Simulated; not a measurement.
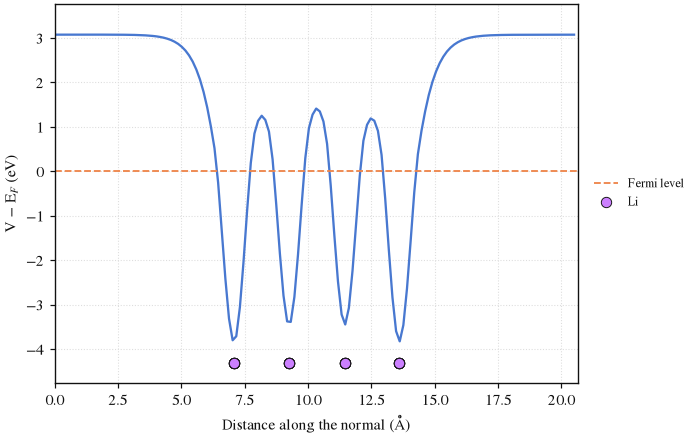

Plane-averaged electrostatic potential energy of an electron across the slab; circles at the bottom mark the heights of the atoms (positions after relaxation).

System: Li (slab), 24 atoms in the cell.

DFT PBE, scalar-relativistic, plane waves, PAW, no spin polarisation, 2×12×1 k mesh, Gaussian smearing of 0.1 eV.

> What is the work function?

The work function is 3.07 eV, the same on both faces. The two vacuum levels agree, so the slab has no net dipole along its normal.

> How thick are slab and vacuum?

The outermost atoms are 6.5 Å apart, which leaves 14.1 Å of vacuum in a cell 20.6 Å high.

The PBE relaxation behind this (24 atoms in its input) took 45 s of wall time on 4 threads of Intel Xeon Platinum 8488C (Sapphire Rapids), with a peak memory of 2 GiB. The host was shared, and the program was a development build.
